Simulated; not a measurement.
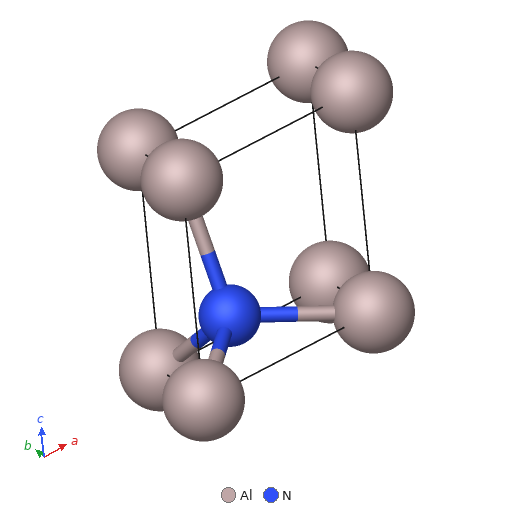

System: AlN, space group F-43m (No. 216). The picture shows the cell.

Input file:
```
crystal:
  lattice:
    - [0.0, 2.1839935596, 2.1839935596]
    - [2.1839935596, 0.0, 2.1839935596]
    - [2.1839935596, 2.1839935596, 0.0]
  atoms:
    - { symbol: Al, position: [0.0, 0.0, 0.0] }
    - { symbol: "N", position: [0.25, 0.25, 0.25] }
hamiltonian:
  xc: lda
  pseudopotentials: { kind: paw }
kpoints:
  mp_grid: { grid: [9, 9, 9] }
scf:
  occupations: { method: fixed }
output:
  forces: true
  stress: true
elastic:
  mode: relaxed_ion
  stencil: two_point
```

Run as:
```bash
dft run input.yaml --threads 2 --pin off --max-ram 5120MiB --backend cpu --events-out ev --progress --plain --runs-dir out
```

How it was computed, with an electronic-structure code: plane-wave DFT, no spin polarisation; elastic constants in Voigt order on the axes of the given cell. Level: LDA.

```
         setting            value
          k mesh            9×9×9
     occupations            fixed
      potentials       built-in PAW
     wave cutoff           420 eV
  density cutoff          1680 eV
program settings  xc grid level 1
```

Describe the result: the Young's modulus as a surface whose radius and colour give its value in each direction.

Over all directions E runs from 182 to 420 GPa, a ratio of 2.3. E is 182 GPa along x, y and z alike, and 420 GPa along the body diagonal x + y + z. The Hill averages are K = 196 GPa and G = 123 GPa; K/G = 1.59.

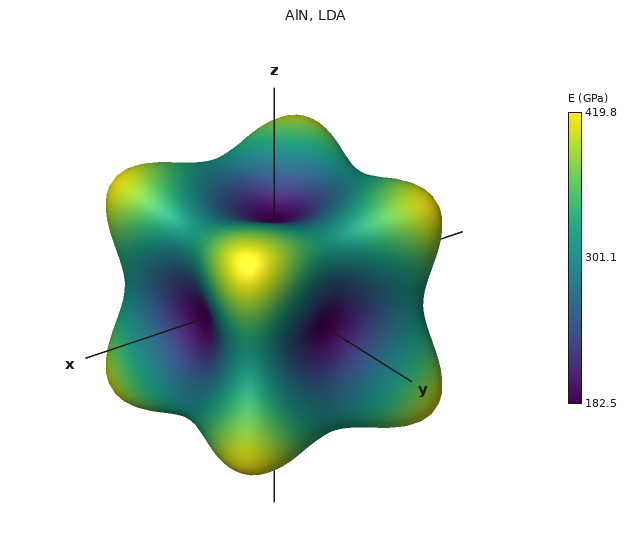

Note: cell stressed by over 3 GPa.

Timing: the LDA elastic-constant run behind this (2 atoms in its input) took 35 s (wall time) on 2 threads of Intel Xeon at 2.5 GHz (Skylake/Cascade Lake), with a peak memory of 0.34 GiB. The host was shared, and the program was a development build.
